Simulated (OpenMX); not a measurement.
**A series of single points on LuN**

System: LuN (2 atoms in the cell).
Method: Kohn-Sham DFT of a periodic cell, PBE, OpenMX 2013 PBE set, no spin polarisation (OpenMX 3.8.5).

The 7 runs differ only in the geometry, by an even scaling of the cell at fixed fractional positions. The structure derives from an entry of the Crystallography Open Database.

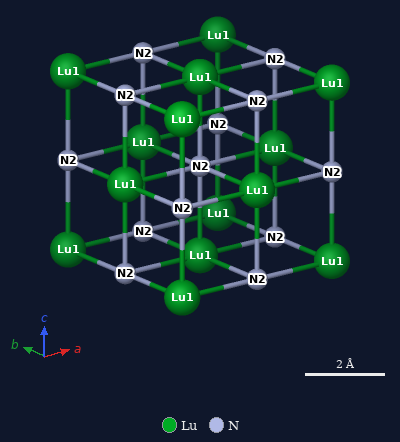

Figure 1. The structure of run 4 (ball-and-stick view of the cell 4 times as large as that of the calculation, set on its symmetry axes, seen at an oblique angle; atoms are numbered from 1 in the order of the input).

### Input of run 4
```
System.CurrrentDirectory             ./
System.Name                          LuN
DATA.PATH                            ./DFT_DATA13
level.of.stdout                      1
level.of.fileout                     0
Species.Number                       2
<Definition.of.Atomic.Species
  Lu  Lu8.0-s3p2d2f1         Lu_PBE13
  N   N6.0-s2p2d1            N_PBE13
Definition.of.Atomic.Species>

Atoms.Number                         2
Atoms.SpeciesAndCoordinates.Unit     FRAC
<Atoms.SpeciesAndCoordinates
    1  Lu    0.0000000000    0.0000000000    0.0000000000   5.500  5.500
    2  N     0.5000000000    0.5000000000    0.5000000000   2.500  2.500
Atoms.SpeciesAndCoordinates>

Atoms.UnitVectors.Unit               Ang
<Atoms.UnitVectors
     0.0000000000    2.3830000000    2.3830000000
     2.3830000000    0.0000000000    2.3830000000
     2.3830000000    2.3830000000    0.0000000000
Atoms.UnitVectors>

scf.XcType                           GGA-PBE
scf.SpinPolarization                 off
scf.ElectronicTemperature            580.226
scf.energycutoff                     400.0
scf.maxIter                          100
scf.EigenvalueSolver                 band
scf.Kgrid                            11 11 11
scf.Mixing.Type                      rmm-diisk
scf.Init.Mixing.Weight               0.05
scf.Min.Mixing.Weight                0.001
scf.Max.Mixing.Weight                0.3
scf.Mixing.History                   25
scf.Mixing.StartPulay                8
scf.criterion                        1.0e-8
scf.stress.tensor                    on
MD.Type                              nomd
```

Command:
```bash
openmx LuN.dat -nt 1 > LuN.std
```

Run 3 has the same physical settings and fractional positions; its lattice vectors (Å) are:
```
   0.000000    2.367006    2.367006
   2.367006    0.000000    2.367006
   2.367006    2.367006    0.000000
```

### Results, with one run withheld

| run | volume per atom (Å³) | free energy per atom, from the lowest run given (meV) | gap on the mesh (eV) |
| --- | --- | --- | --- |
| 1 | 12.720 | 31.94 | 0.12 |
| 2 | 12.991 | 14.35 | 0.17 |
| 3 | 13.262 | ? | ? |
| 4 | 13.532 | 0.00 | 0.27 |
| 5 | 13.803 | 1.51 | 0.32 |
| 6 | 14.074 | 7.86 | 0.36 |
| 7 | 14.344 | 18.70 | 0.40 |

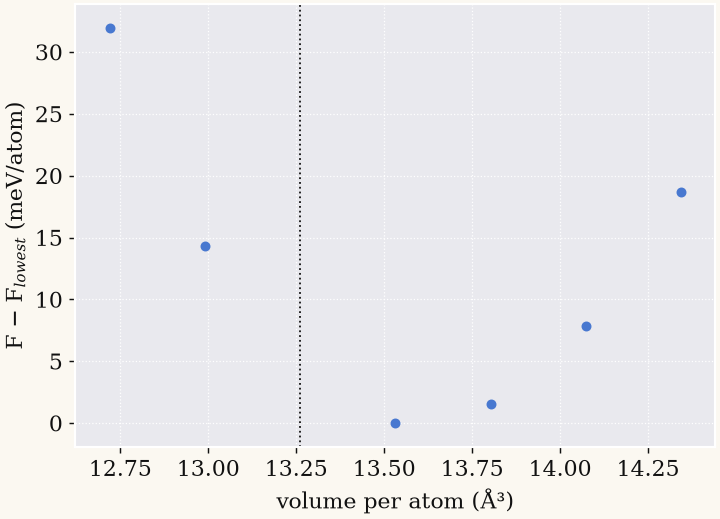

Figure 2. Free energy per atom of the runs given; the dotted line marks run 3.

Fit the runs given and predict run 3.

A cubic polynomial in V^(−2/3) (the Birch–Murnaghan form), fitted to the 6 runs given, misses them by at most 0.07 meV per atom. With x = V^(−2/3) − 0.17588 Å⁻², it reads F = −0.11661 + 274.25 x + 4.9987e+05 x² + 1.7865e+06 x³ (meV per atom). At run 3 it gives 4.01 meV per atom, and the run itself gives 4.13. The fit has its minimum at 13.589 Å³ per atom, where V d²F/dV² gives 161 GPa: the bulk modulus at this level, since symmetry fixes the shape and the positions. The gap on the mesh goes, without turning, from 0.12 eV in run 1 to 0.40 eV in run 7; run 3 has 0.23 eV. These are gaps of this functional on this mesh, which can miss the band edges; they aren't the measured gap.

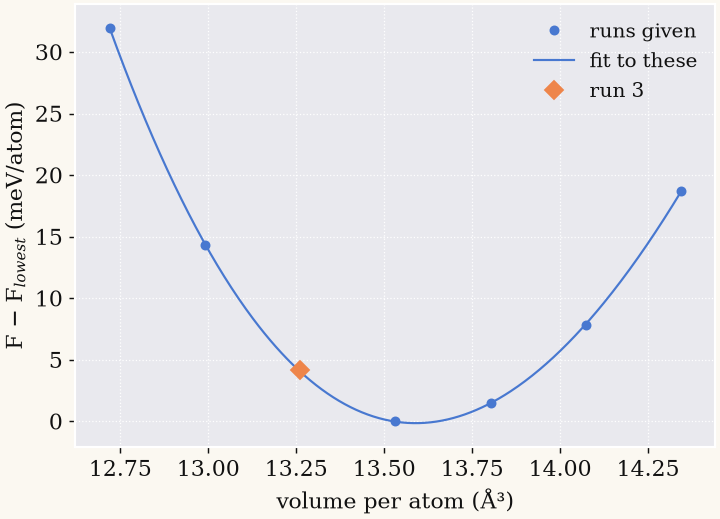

Figure 3. The fit and the withheld run.

### Some lines of the output (run 3)
```
[...]
  Cell_Volume =    178.988325761023 (Bohr^3)
        Total energy (Hartree) at MD = 1
   kloop=0
   kloop=1
   kloop=665
```

Notes: With a small basis of atomic orbitals these values can differ much from converged plane-wave results.

Run times: 7 timed runs behind this (PBE single point; inputs of 2 atoms) took 2.7 to 3.2 min of wall time each (median 2.9 min), on one thread of Arm Neoverse V1. The hosts were shared, so the times are rough.
